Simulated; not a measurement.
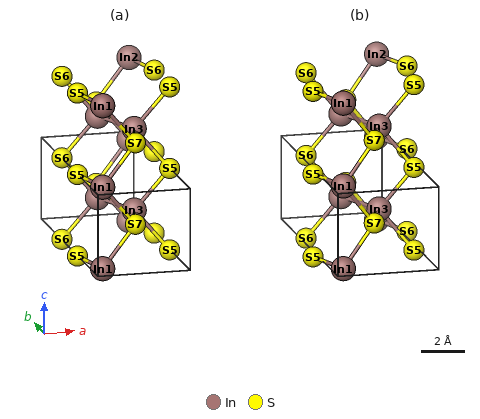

The structure of solid InS (set up in Pnnm) before (left) and after (right) a relaxation, at one scale.

Style: ball-and-stick. Shown: the cell of the calculation, repeated 1 × 1 × 2 with one cell outlined, slightly off an axis.

Computed with an electronic-structure code, DFT PBE, scalar-relativistic, plane waves, PAW.

Input
```yaml
crystal:
  lattice:
    - [4.443, 0.0, 0.0]
    - [0.0, 10.642, 0.0]
    - [0.0, 0.0, 3.94]
  atoms:
    - { symbol: In, position: [0.125, 0.121, 0.0] }
    - { symbol: In, position: [0.875, 0.879, 0.0] }
    - { symbol: In, position: [0.625, 0.379, 0.5] }
    - { symbol: In, position: [0.375, 0.621, 0.5] }
    - { symbol: S, position: [0.995, 0.355, 0.0] }
    - { symbol: S, position: [0.005, 0.645, 0.0] }
    - { symbol: S, position: [0.495, 0.145, 0.5] }
    - { symbol: S, position: [0.505, 0.855, 0.5] }
basis:
  ecutwfc: 420
kpoints:
  mp_grid: { grid: [6, 4, 8] }
hamiltonian:
  xc: pbe
scf:
  occupations: { method: gaussian, width: 0.02 }
output:
  forces: true
  stress: true
  eigenvalues: true
relax:
  adjacent_minimum: "off"
  f_tol: 0.005
  max_steps: 80
  cell: { stress_tol: 0.05 }
```

Run as
```bash
dft run input.yaml --threads 2 --pin off --max-ram 5120MiB --backend cpu --events-out ev --progress --plain --runs-dir out
```

**Describe what moved and what it gained.**

The largest moves relative to the cell, 0.26 Å, are those of S5, S6, S7 and S8. S8 goes roughly along [3 −1 0]. Largest moves by element: S 0.26 Å, In 0.02 Å. Cell: a 4.443 → 4.860 Å (+9.4 %), b 10.642 → 10.697 Å (+0.5 %), c 3.940 → 4.000 Å (+1.5 %). Volume +11.6 %. Among the contacts that change: In1–In2 2.805 → 2.834 Å, In1–S5 2.556 → 2.545 Å. Among the angles between lasting bonds that change: In3–In4–S8 143.6° → 135.9°, In2–S6–In4 103.9° → 109.9°, In3–In4–S6 110.1° → 112.8°. The space group stays Pnnm (No. 58). After 7 accepted moves (8 points after the start) the energy has fallen by 21.7 meV per atom. Largest force component: 0.38 eV/Å at the start, 0.003 eV/Å at the end. Pressure: 2.28 GPa at the start and 0.00 GPa at the end. The SCF was repeated once at an unchanged geometry on a basis and grid sized afresh for the cell, which shifted the energy by 0.6 meV per atom at most.

Time and hardware: the PBE cell relaxation behind this (8 atoms in its input) needed 2.7 min on 2 threads of Arm Neoverse V1, with a peak memory of 0.74 GiB. The host was shared, so the time is rough. The program was a development build.
